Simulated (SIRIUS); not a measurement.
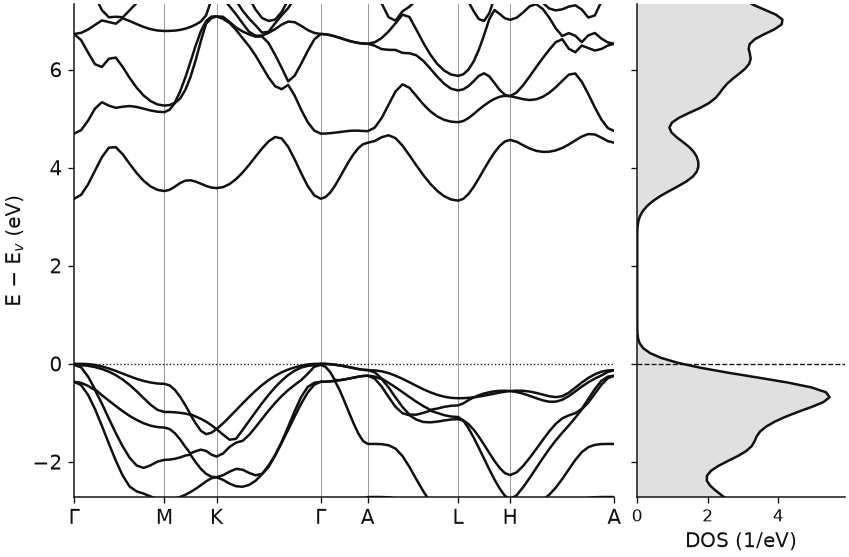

Band structure and density of states. Energies are counted from the top of the valence band. The path runs straight from each named point to the next. The DOS curve is built from the levels of the k mesh with Gaussians 0.55 eV wide, which also blur the band edges; ripples of that width can come from the mesh.

> Which Bravais lattice do the labels of the path belong to?

A hexagonal (primitive) lattice: the path Γ–M–K–Γ–A–L–H–A runs through the special points of its Brillouin zone.

System: CdI2-type MgI2, space group P-3m1 (No. 164), 3 atoms in the cell.

```xyz
3
Lattice="4.1400 0.0000 0.0000 -2.0700 3.5853 0.0000 0.0000 0.0000 6.8800" Properties=species:S:1:pos:R:3 pbc="T T T"
I     2.0700    1.1951    5.1600
I     0.0000    2.3902    1.7200
Mg    0.0000    0.0000    0.0000
```

Level of theory: LDA, all-electron FP-LAPW, no spin polarisation, no spin-orbit coupling, 8×8×4 k mesh; code SIRIUS 7.12.0.

> Metal, semiconductor or insulator, and what is the gap?

The bands leave a gap. The gap along this path is 3.33 eV, from the valence-band top at Γ to the conduction-band bottom at L; the smallest direct gap, at Γ, is only slightly larger at 3.37 eV. At Γ the lowest conduction band lies only 0.04 eV higher.

> Where is the tallest peak of the filled states in the window?

Within the window shown, the tallest peak of the filled states lies 0.7 eV under the valence-band top, at about 5.5 states per eV and cell.

> How much do the top valence band and the lowest conduction band disperse along the path?

The top valence band spans 1.3 eV and the lowest conduction band 1.4 eV.

> How many bands meet at the valence-band top?

Two bands meet at the valence-band top at Γ: it is doubly degenerate (spin aside). The next level lies only 0.02 eV lower.

The cell's inner coordinates are idealised or old. Spin-orbit coupling is left out, which matters for I. LDA, GGA and most meta-GGA functionals understate gaps.

Time and hardware: the LDA band structure behind this (3 atoms in its input) needed 3.2 min of wall time on one thread of Arm Neoverse V1. The host was shared with other jobs, which can slow a run.
